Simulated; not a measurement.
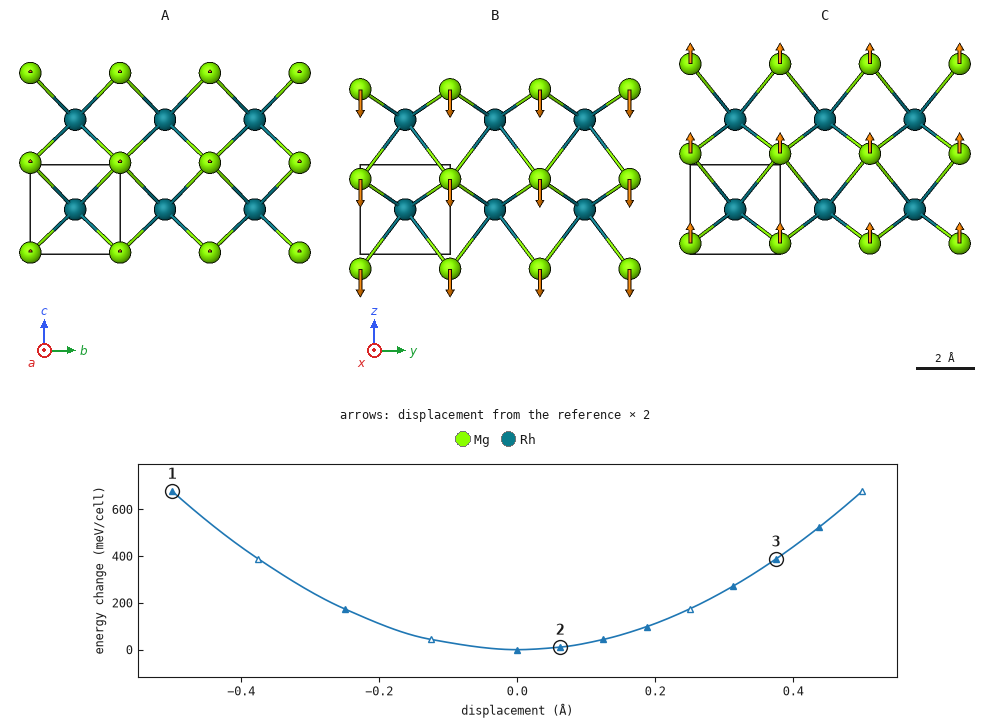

A scan of a crystal of MgRh (Pm-3m): the whole Mg sublattice is shifted rigidly, along Cartesian [0 0 1], all else fixed. The frames are shuffled; the numbered points of the plot belong to them. Hollow markers are points alike by symmetry, not computed again. A ball-and-stick model of the cell of the calculation, repeated 3 × 3 × 2 with one cell outlined, seen along the a axis. Orange arrows: displacements from the reference.

Method: DFT r2SCAN, scalar-relativistic, plane waves, PAW. Set-up: plane-wave cutoff 500 eV; k-point mesh 16 × 16 × 16; occupations gaussian; smearing width 0.15 eV; no spin polarisation. Energies (free energies at the smearing named) are counted from the cell as listed in its source, which wasn't relaxed.

Which frame belongs to which numbered point?

Point 1 is frame B (the displacement −0.50 Å, 678 meV/cell); 2 is frame A (the displacement 0.0625 Å, 11 meV/cell); 3 is frame C (the displacement 0.375 Å, 388 meV/cell). Of the computed points the lowest is at the displacement 0.00 Å, 0 meV/cell. At the ends of the scan the energy is 678 meV/cell (−0.50 Å) and 678 meV/cell (0.50 Å). A fit over the points gives a curvature at zero of about 5.6 eV/Å² per cell. The well is symmetric. At the highest point the shortest interatomic distance is 2.43 Å, against 2.68 Å in the reference. The distortion takes the space group from Pm-3m to P4mm.

Time and hardware: 9 of the runs behind this (r2SCAN single point; inputs of 2 atoms) took 11 to 59 s of wall time each (median 43 s), on one thread of Arm Neoverse V1. Launch command: `dft run input.yaml --threads 1 --pin off --max-ram 2560MiB --backend cpu --events-out ev --progress --plain --runs-dir out`. The hosts were shared with other jobs. The program was a development build.
